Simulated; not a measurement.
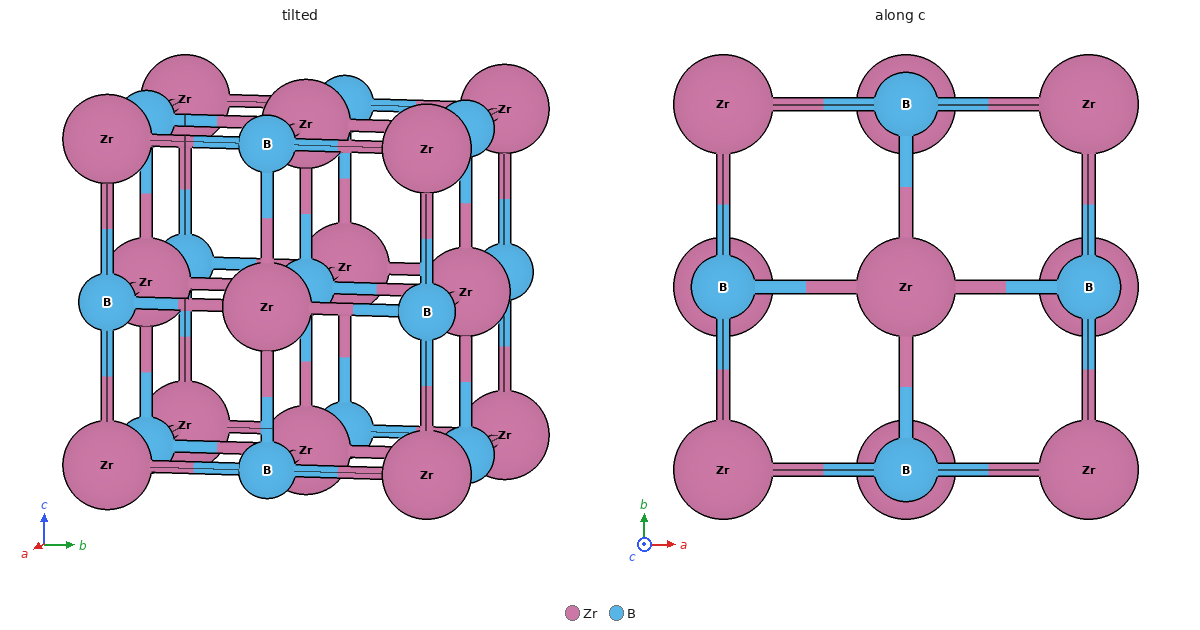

Ball-and-stick representation of a periodic structure, projected slightly off an axis and along the c axis. The frame is the conventional unit cell; atoms at its boundary are shown with their periodic copies. Cell: a = 4.90 Å, b = 4.90 Å, c = 4.90 Å, α = 90.00°, β = 90.00°, γ = 90.00°.

It derives from a structure as deposited in the Crystallography Open Database. Earlier steps of the study, as a rule a relaxation of our own, may have changed the cell and positions, so they can lie some per cent off the listed ones. The program was used for an electronic-structure calculation on it.

### Describe the arrangement of the atoms.

Chemical formula ZrB. Symmetry: Fm-3m (No. 225), face-centred cubic lattice. The prototype is rock salt (NaCl type). Atoms per cell: 8 (4 Zr, 4 B). Each Zr atom is coordinated by six B in an octahedral arrangement at about 2.5 Å. Around each B lie six Zr in an octahedral arrangement at about 2.5 Å. Not all metal-metal contacts are counted. The bonds build a three-dimensional framework.

Calculation details: DFT PBE, scalar-relativistic, plane waves, PAW; a kinetic-energy cutoff of 420 eV, k-points about 0.16 Å⁻¹ apart, Gaussian smearing of 0.1 eV, no spin polarisation.

### Is it conducting or gapped at this level?

A metal: bands cross the Fermi level.

### What net charge does each kind of atom have (Bader)?

Zr +1.56 e; B -1.56 e.

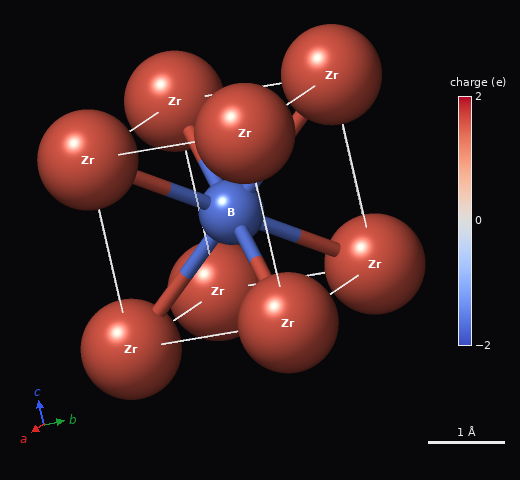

The atoms coloured by those charges. The run's cell of 2 atoms is drawn, so axes and origin can differ from the first picture.

### Is the structure relaxed at this level of theory?

Yes. All forces vanish to within 0.01 eV/Å. The pressure is 0.0 GPa, close to zero.

Cost: the PBE single point behind this (2 atoms in its input) took 14 s of wall time on one thread of AMD EPYC 7R43 (Zen 3), with a peak memory of 0.41 GiB. Launch command: `dft run input.yaml --threads 1 --pin off --max-ram 2560MiB --backend cpu --events-out ev --progress --plain --runs-dir out`. The host was shared, so the time is rough. The program was a development build.
